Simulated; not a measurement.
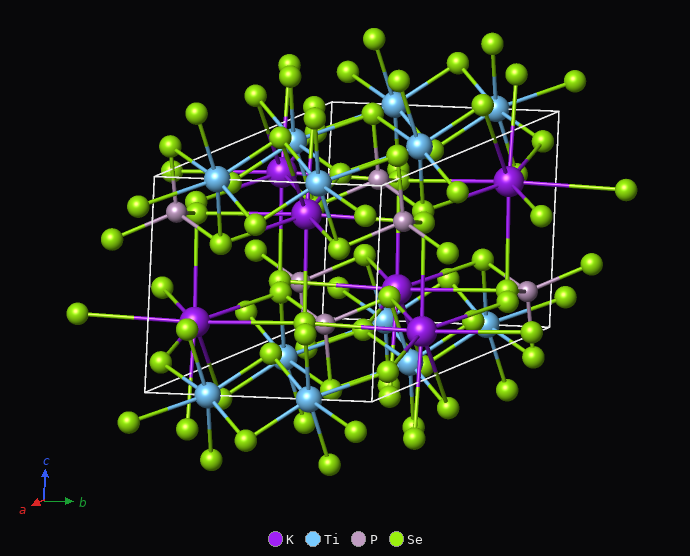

Shown here is a ball-and-stick view of the crystal, taken slightly off an axis. The conventional unit cell is outlined; an atom on or near a face, edge or corner is repeated at each equivalent position. Some atoms of the next cells are drawn as well.

Lattice: a = 18.60 Å, b = 7.43 Å, c = 6.75 Å, α = 90.00°, β = 98.50°, γ = 90.00°.

The composition is KTiPSe5.

Give the crystal system and centring.

Base-centred monoclinic.

How is K coordinated?

Each K has eight Se at about 3.4 to 3.9 Å. Some metal-metal contacts may not be counted.

What are the neighbours of Ti?

Each Ti has six Se in a distorted octahedral arrangement at about 2.4 to 2.8 Å. Some metal-metal contacts may not be counted.

Describe the bonded network.

With all bonds counted the structure is a three-dimensional framework. Leaving out the bonds to K, what remains is TiPSe5 chains along [010].

Starting structure: a structure listed in the Materials Project. Earlier steps of the study may have refined or changed the cell and positions. It was run through an electronic-structure code as a DFT input.

The run behind this (16 atoms in its input) took 2.2 min of wall time on one thread of Arm Neoverse V2. Command: `dft run input.yaml --threads 1 --pin off --max-ram 2560MiB --backend cpu --events-out ev --progress --plain --runs-dir out`. The host was shared, so the time is rough. The program was a development build.
